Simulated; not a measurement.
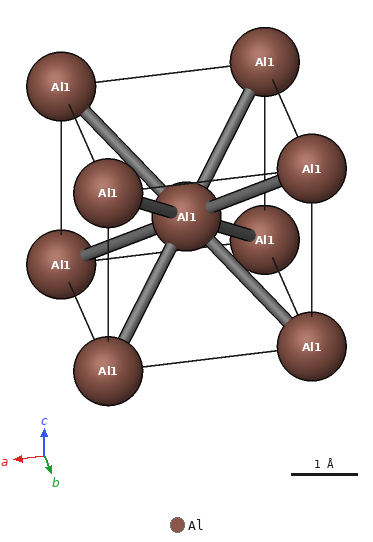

Figure 1. The structure of run A (ball-and-stick view of the cell 2 times as large as that of the calculation, set on its symmetry axes, seen at an oblique angle; atoms are numbered from 1 in the order of the input). An atom can appear more than once, as a periodic image. Near neighbours in the periodic cell (some may lie outside the picture): Al has 8 Al at 2.76 Å.

# Two runs on Al

System: Al (Im-3m, 1 atom in the cell).
Method of run A: Kohn-Sham DFT of a periodic cell, RPBE with D4, built-in PAW, no spin polarisation.

The structure derives from a Materials Project entry. Text and figures count atoms from 1; the logs count them from 0 in places.

**The input, run A**
```yaml
crystal:
  lattice:
    - [-1.59121869, 1.59121869, 1.59121869]
    - [1.59121869, -1.59121869, 1.59121869]
    - [1.59121869, 1.59121869, -1.59121869]
  atoms:
    - { symbol: Al, position: [0.0, 0.0, 0.0] }
hamiltonian:
  xc: rpbe
  pseudopotentials: { kind: paw }
  dispersion: d4
kpoints:
  mp_grid: { grid: [12, 12, 12] }
scf:
  occupations: { method: fermi_dirac, width: 0.05 }
output:
  forces: true
  stress: true
  eigenvalues: true
relax:
  f_tol: 0.01
  max_steps: 40
  cell: { stress_tol: 0.05 }
```

Launched with:
```bash
dft run input.yaml --threads 2 --pin off --max-ram 5632MiB --backend cpu --events-out ev --progress --plain --runs-dir out
```

Hardware: 2 threads of Arm Neoverse V2, 24 GiB of memory available, shared host.

**Output, shortened to warnings, some set-up lines, iterations and results (run A)**
```
Basis set: ecut = 420 eV, 321 PW (Γ), exchange–correlation on 40×40×40 points (8 copies of the dense FFT grid, shifted against one another)
Symmetry: 48 space group operations
k-points: 72 of 1728
Initial density: superposition of atomic densities (neutral atoms: chi_scale 0, normalization atom), corrected by the library's trained network
[...]
SCF iter   1: F=—  HF=-541.000469 eV  |F-HF|=—  |Δ(HF+E_count)|=         —  Δρ=2.32e-3  dr2=8.58e-4  ethr=1.77e-3  ⟨swp⟩=4.4  Hψ=3778  notcnv=0
SCF iter   2: F=—  HF=-541.000226 eV  |F-HF|=—  |Δ(HF+E_count)|=   2.43e-4  Δρ=1.08e-3  dr2=1.83e-4  ethr=2.86e-5  ⟨swp⟩=1.0  Hψ=1009  notcnv=0
SCF iter   3: F=—  HF=-541.000169 eV  |F-HF|=—  |Δ(HF+E_count)|=   5.67e-5  Δρ=2.05e-5  dr2=2.63e-8  ethr=6.08e-6  ⟨swp⟩=2.0  Hψ=520  notcnv=0  defer=1
SCF iter   4: F=—  HF=-541.000163 eV  |F-HF|=—  |Δ(HF+E_count)|=   5.79e-6  Δρ=3.10e-6  dr2=6.10e-10  ethr=8.78e-10  ⟨swp⟩=2.1  Hψ=531  notcnv=0  defer=1
SCF iter   5: F=-541.000163 eV  HF=-541.000163 eV  |F-HF|=3.41e-13  |Δ(HF+E_count)|=   1.02e-9  Δρ=1.40e-7  dr2=2.55e-12  ethr=2.03e-11  ⟨swp⟩=2.0  Hψ=526  notcnv=0  defer=1
[... 8 lines ...]
SCF iter   1: F=—  HF=-541.000787 eV  |F-HF|=—  |Δ(HF+E_count)|=         —  Δρ=1.03e-5  dr2=1.72e-9  ethr=1.85e-10  ⟨swp⟩=3.3  Hψ=5227  notcnv=0
SCF iter   2: F=—  HF=-541.000777 eV  |F-HF|=—  |Δ(HF+E_count)|=   9.59e-6  Δρ=5.59e-6  dr2=6.28e-10  ethr=5.73e-11  ⟨swp⟩=2.0  Hψ=544  notcnv=0
SCF iter   3: F=-541.000777 eV  HF=-541.000777 eV  |F-HF|=1.49e-11  |Δ(HF+E_count)|=   5.79e-9  Δρ=3.58e-7  dr2=5.38e-12  ethr=1.00e-12  ⟨swp⟩=3.2  Hψ=1558  notcnv=0
SCF 3 converged in 3 iterations: F = -541.000777 eV  dr2 = 5.38e-12
relax step   3: F+E_penalty+E_count = -541.00077714 eV  Δ(F+E_penalty+E_count) = +8.266e-5 eV  max|allowed force component| = 0.000e0 eV/Å  Δτ_max = 0.0000 Å  P = -0.030 GPa  …
basis re-selected at this cell: Δ(F+E_penalty+E_count) = +8.266e-5 eV, ΔP = -0.010 GPa vs the last step (what re-selecting the basis moved, of the pressure what is left beyond the Pulay correction that the steps carried, after the strain that the cell walked since its last selection, with what the …
SCF converged after 3 iterations
Free energy (F): -541.000777 eV
Harris-Foulkes:  -541.000777 eV  (|F-HF|=1.49e-11)
Internal energy: -540.996500 eV  (E = F + TS)
E sigma→0 (E₀):  -540.998639 eV
Entropy (-TS):   -0.004277 eV (-4.277 meV/atom)
Fermi energy:    8.422824 eV
--- Per-component energies (eV) ---
  E_band       = 11.784372
  E_kinetic    = 23.266304
  E_local      = 10.786611  (includes V_loc(G=0)·N_el)
  E_nonlocal   = 10.191862
  E_hartree    = 0.077426
  E_xc         = -40.073296
  E_vxc        = -29.140930  (∫ρ·V_xc dr)
  E_paw        = -470.142682  (= ΣΔE_a)
  E_vpaw       = -3.474327  (= ΣTr[D̂ρ^β])
  E_aug_tail   = -0.000001  (compensation charges beyond the density's cutoff)
  E_ewald      = -74.404010
  E_disp       = -0.681452  (pairwise vdW)
  E_core_change = -0.017261  (= ΣΔE_core)
  E_smearing   = -0.004277  (= −TS)
  E_closure    = 0.000000  (closes the sum)
  Σ components = -541.000777   (vs F -541.000777, Δ=0.00e0)
--- Forces (eV/Å), atoms counted from 1 ---
  atom   1  Al    -0.00000000     0.00000000     0.00000000
  max |Σ_I F_I| component: 1.93e-33 eV/Å
--- Stress (GPa, compression-positive) ---
       -0.030074      -0.000000       0.000000
        0.000000      -0.030074       0.000000
        0.000000      -0.000000      -0.030074
  P = ⅓ Tr σ = -0.0301 GPa (-0.301 kbar)
--- Relaxed structure (2 steps of the walk, 2 accepted, 1 SCFs on fresh bases) ---
  F+E_penalty+E_count = -541.00077714 eV   max|allowed force component| = 0.000e0 eV/Å   (the final SCF, on the basis selected at the relaxed cell)
  cell:  # Å, volume = 15.9186 Å³
    - [-1.584703041384017, 1.584703041384017, 1.584703041384017]
    - [1.584703041384017, -1.584703041384017, 1.584703041384017]
    - [1.584703041384017, 1.584703041384017, -1.584703041384017]
  atoms:
    - { symbol: Al, position: [0.0, 0.0, 0.0] }
```

Run B used a changed input.

**The two runs side by side**

| quantity | run A | run B |
| --- | --- | --- |
| outcome | converged | converged |
| free energy per atom (eV) | −541.0008 | −541.0403 |
| energy per atom, smearing taken to zero (eV) | −540.9986 | −541.0384 |
| gap on the mesh (eV) | 0.00 | 0.00 |
| pressure (GPa) | −0.03 | 0.02 |
| volume per atom (Å³) | 15.92 | 16.35 |
| largest force (eV/Å) | 0.000 | 0.000 |
| SCF iterations | 12 | 15 |
| irreducible k-points | 72 | 72 |
| wall time (shared host) | 1.4 s | 1.7 s |

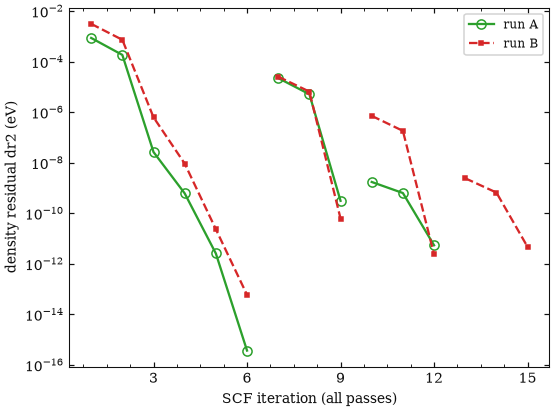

Figure 2. Convergence of the two runs: density residual dr2 against the SCF iteration. A break in a curve parts two SCF passes. Run A takes 12 iterations in all, and run B takes 15.

What was changed in the input?

The change (lines with − go, lines with + come):
```diff
-  xc: rpbe
+  xc: blyp
```

The total energies belong to different methods, so their difference says nothing on which is more stable or more accurate. The volume per atom goes from 15.92 to 16.35 Å³. The functional changes from RPBE to BLYP. The SCF takes 15 iterations over all geometry steps against 12.

**Output, shortened to warnings, some set-up lines, iterations and results (run B)**
```
Basis set: ecut = 420 eV, 321 PW (Γ), exchange–correlation on 40×40×40 points (8 copies of the dense FFT grid, shifted against one another)
Symmetry: 48 space group operations
k-points: 72 of 1728
Initial density: superposition of atomic densities (neutral atoms: chi_scale 0, normalization atom), corrected by the library's trained network
[...]
SCF iter   1: F=—  HF=-541.040036 eV  |F-HF|=—  |Δ(HF+E_count)|=         —  Δρ=4.30e-3  dr2=3.10e-3  ethr=1.77e-3  ⟨swp⟩=4.8  Hψ=3919  notcnv=0
SCF iter   2: F=—  HF=-541.039649 eV  |F-HF|=—  |Δ(HF+E_count)|=   3.87e-4  Δρ=2.09e-3  dr2=7.25e-4  ethr=1.03e-4  ⟨swp⟩=1.5  Hψ=1051  notcnv=0  defer=5
SCF iter   3: F=—  HF=-541.039594 eV  |F-HF|=—  |Δ(HF+E_count)|=   5.49e-5  Δρ=7.87e-5  dr2=6.23e-7  ethr=2.42e-5  ⟨swp⟩=2.0  Hψ=530  notcnv=0  defer=7
SCF iter   4: F=—  HF=-541.039592 eV  |F-HF|=—  |Δ(HF+E_count)|=   2.39e-6  Δρ=1.01e-5  dr2=9.19e-9  ethr=2.08e-8  ⟨swp⟩=2.0  Hψ=527  notcnv=0  defer=6
SCF iter   5: F=-541.039592 eV  HF=-541.039592 eV  |F-HF|=4.47e-11  |Δ(HF+E_count)|=   2.25e-8  Δρ=5.05e-7  dr2=2.32e-11  ethr=3.06e-10  ⟨swp⟩=2.0  Hψ=530  notcnv=0  defer=6
[... 13 lines ...]
SCF iter   1: F=—  HF=-541.040347 eV  |F-HF|=—  |Δ(HF+E_count)|=         —  Δρ=1.42e-5  dr2=2.41e-9  ethr=2.85e-10  ⟨swp⟩=3.3  Hψ=5364  notcnv=0
SCF iter   2: F=—  HF=-541.040343 eV  |F-HF|=—  |Δ(HF+E_count)|=   3.71e-6  Δρ=7.40e-6  dr2=6.56e-10  ethr=8.04e-11  ⟨swp⟩=2.0  Hψ=542  notcnv=0
SCF iter   3: F=-541.040343 eV  HF=-541.040343 eV  |F-HF|=6.42e-11  |Δ(HF+E_count)|=   8.18e-8  Δρ=3.39e-7  dr2=4.64e-12  ethr=1.00e-12  ⟨swp⟩=3.5  Hψ=1561  notcnv=0
SCF 4 converged in 3 iterations: F = -541.040343 eV  dr2 = 4.64e-12
relax step   4: F+E_penalty+E_count = -541.04034331 eV  Δ(F+E_penalty+E_count) = -1.128e-4 eV  max|allowed force component| = 0.000e0 eV/Å  Δτ_max = 0.0000 Å  P = +0.018 GPa  …
basis re-selected at this cell: Δ(F+E_penalty+E_count) = -1.128e-4 eV, ΔP = +0.014 GPa vs the last step (what re-selecting the basis moved, of the pressure what is left beyond the Pulay correction that the steps carried, after the strain that the cell walked since its last selection, with what the …
SCF converged after 3 iterations
Free energy (F): -541.040343 eV
Harris-Foulkes:  -541.040343 eV  (|F-HF|=6.42e-11)
Internal energy: -541.036406 eV  (E = F + TS)
E sigma→0 (E₀):  -541.038375 eV
Entropy (-TS):   -0.003937 eV (-3.937 meV/atom)
Fermi energy:    8.463413 eV
--- Per-component energies (eV) ---
  E_band       = 12.287055
  E_kinetic    = 22.872050
  E_local      = 9.481230  (includes V_loc(G=0)·N_el)
  E_nonlocal   = 11.297371
  E_hartree    = 0.064400
  E_xc         = -38.464641
  E_vxc        = -27.421262  (∫ρ·V_xc dr)
  E_paw        = -471.904693  (= ΣΔE_a)
  E_vpaw       = -4.071135  (= ΣTr[D̂ρ^β])
  E_aug_tail   = -0.000003  (compensation charges beyond the density's cutoff)
  E_ewald      = -73.736520
  E_disp       = -0.657668  (pairwise vdW)
  E_core_change = 0.012067  (= ΣΔE_core)
  E_smearing   = -0.003937  (= −TS)
  E_closure    = 0.000000  (closes the sum)
  Σ components = -541.040343   (vs F -541.040343, Δ=0.00e0)
--- Forces (eV/Å), atoms counted from 1 ---
  atom   1  Al    -0.00000000     0.00000000    -0.00000000
  max |Σ_I F_I| component: 8.35e-33 eV/Å
--- Stress (GPa, compression-positive) ---
        0.017878      -0.000000      -0.000000
        0.000000       0.017878      -0.000000
       -0.000000       0.000000       0.017878
  P = ⅓ Tr σ = 0.0179 GPa (0.179 kbar)
--- Relaxed structure (3 steps of the walk, 3 accepted, 1 SCFs on fresh bases) ---
  F+E_penalty+E_count = -541.04034331 eV   max|allowed force component| = 0.000e0 eV/Å   (the final SCF, on the basis selected at the relaxed cell)
  cell:  # Å, volume = 16.3548 Å³
    - [-1.5990483580503527, 1.5990483580503527, 1.5990483580503527]
    - [1.5990483580503527, -1.5990483580503527, 1.5990483580503527]
    - [1.5990483580503527, 1.5990483580503527, -1.5990483580503527]
  atoms:
    - { symbol: Al, position: [0.0, 0.0, 0.0] }
```

For both runs: Points of doubt noted for this run: forces on files of another functional.
